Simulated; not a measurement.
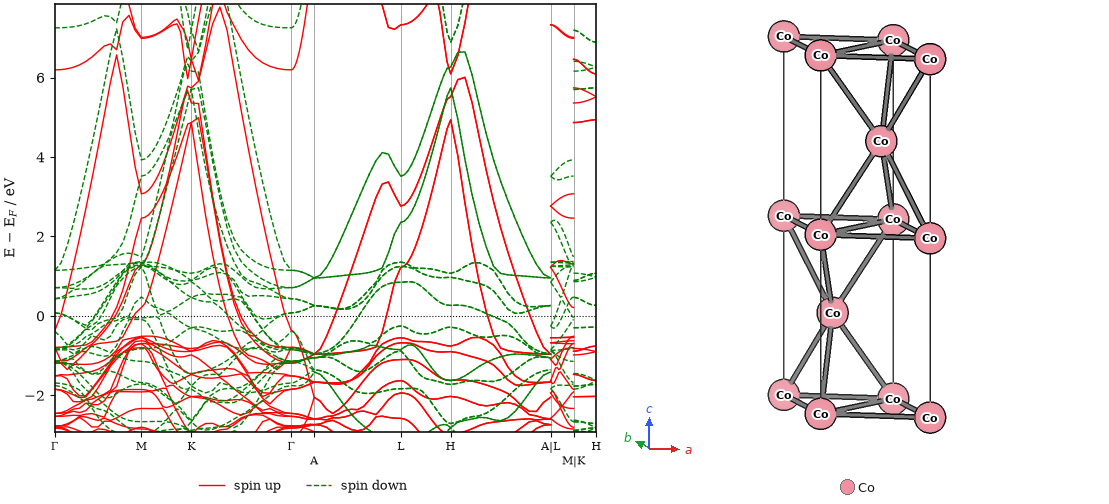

Band structure, beside the structure. Energies are counted from the Fermi level.

Calculation on Co, space group P6_3/mmc, 4 atoms in the cell; a = 2.471 Å, c = 8.088 Å (hexagonal axes).

Method: BPBE, built-in PAW, collinear spin, ferromagnetic start, no spin-orbit coupling, 12×12×4 k mesh, 420 eV cutoff, Fermi-Dirac smearing of 0.05 eV.

Does this material conduct, going by its bands?

Answer. A metal: bands cross the Fermi level along this path.

Which levels at L lie nearest to the Fermi level?

Answer. At L the nearest levels lie 0.25 eV below and 0.85 eV above the Fermi level.

The run ends ferromagnetic, with 6.58 μB a cell. The PAW data sets were made with another functional. The cell is at 4 GPa in this functional. Bands are joined in order of energy, so crossings between the computed points show as kinks or gaps.

Timing: the BPBE band structure behind this (4 atoms in its input) took 62 s of wall time on 2 threads of Intel Xeon at 2.5 GHz (Skylake/Cascade Lake), with a peak memory of 0.53 GiB. The host was shared with other jobs. The program was a development build.
